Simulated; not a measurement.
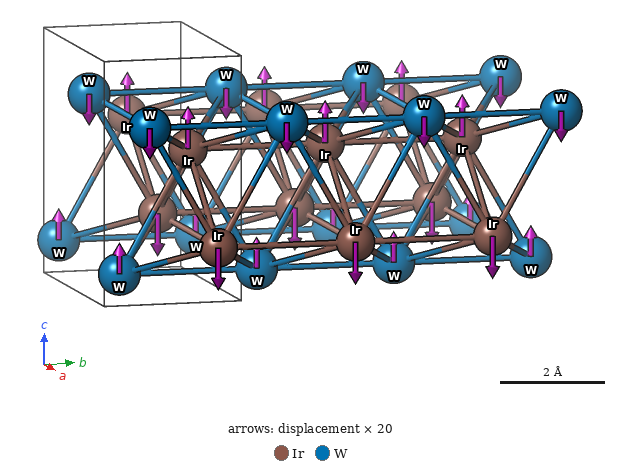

A relaxation of crystalline IrW (set up in Pmma) (coarse preliminary run). The starting structure is drawn; purple arrows show the displacements (the part carried along by the change of the cell is left out), magnified 20 times.

The picture is a ball-and-stick view of the cell of the calculation, repeated 2 × 3 × 1 with one cell outlined, seen slightly off an axis.

The calculation used DFT PBE, scalar-relativistic, plane waves, PAW. (plane-wave cutoff 420 eV; k-point mesh 4 × 8 × 4; occupations gaussian; smearing width 0.1 eV; no spin polarisation; cell and atoms relaxed; force threshold 0.05 eV/Å; at most 80 steps)

> What did the optimiser do to the structure, and how much energy did it gain?

After 2 accepted moves (4 points after the start) the energy has fallen by 20.7 meV per atom. Largest force component: 0.75 eV/Å at the start, 0.019 eV/Å at the end. Pressure: 8.24 GPa at the start and 0.02 GPa at the end. The line search rejected the trial step at point 1 of the run, counted from 0. The SCF was repeated once at an unchanged geometry on a basis and grid sized afresh for the cell, which shifted the energy by 0.2 meV per atom at most. The largest moves relative to the cell, 0.043 Å, are those of Ir atoms. Largest moves by element: Ir 0.043 Å, W 0.032 Å. The drawn cell changes as follows: a 4.452 → 4.476 Å (+0.5 %), b 2.760 → 2.787 Å (+1.0 %), c 4.811 → 4.853 Å (+0.9 %); the volume changes by +2.4 %. Among the contacts that change: Ir–Ir 2.745 → 2.814 Å, W–W 2.745 → 2.801 Å, Ir–W 2.773 → 2.808 Å, Ir–Ir 2.760 → 2.787 Å. The space group stays Pmma (No. 51). The run took 7.5 s on 4 threads of Arm Neoverse V1, on a shared host, peak memory 0.44 GiB.
